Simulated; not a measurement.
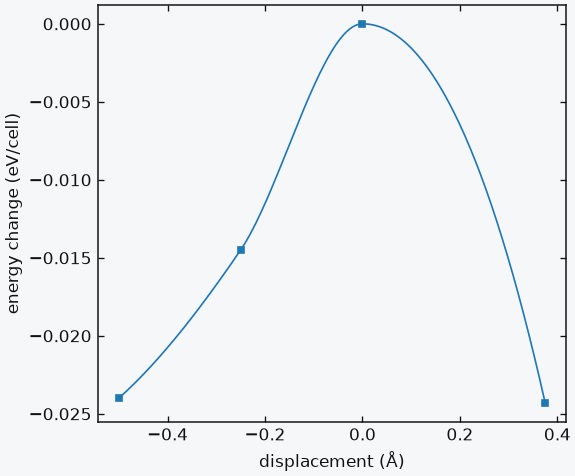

Plotted: energy change against displacement.

Calculation: all atoms of one element of a crystal moved along a line, all else fixed, by plane-wave density functional theory with PAW datasets, free energies less that of the undisturbed cell, pressure positive in compression; scalar-relativistic. Level: PBE with D3(BJ), no spin polarisation.

Q: For which of these solids was it computed?
A. PbSe, Fm-3m (No. 225), 28.7 Å³/atom, moved element Pb, direction [0.0, 0.0, -1.0]
B. SnTe, Pm-3m (No. 221), 29.8 Å³/atom, moved element Te, direction [0.0, 1.0, 0.0]
C. CdH₂O₂, P-3m1 (No. 164), 9.9 Å³/atom, moved element Cd, direction [0.0, -0.87605, -0.48222]

A: B, SnTe: energy change from −0.0243 eV/cell to 0.0000 eV/cell. The others give: CdH₂O₂, energy change from 0.00 eV/cell to 1.34 eV/cell; PbSe, energy change from 0.0000 eV/cell to 0.0557 eV/cell.

For CdH₂O₂, limits of the calculation: odd k mesh can miss points on the zone edge; reference crystal is not relaxed.

For PbSe, limits of the calculation: reference crystal is not relaxed.

For SnTe, limits of the calculation: reference crystal is not relaxed.

Cost: 14 of the runs behind this (PBE+D3(BJ) single point; inputs of 2 to 5 atoms) took 2.8 to 20 s of wall time each (median 12 s), on one thread (processor not recorded). Launch command of the longest: `dft run input.yaml --threads 1 --pin off --max-ram 1228MiB --backend cpu --events-out ev --progress --plain --runs-dir out`. The program was a development build.
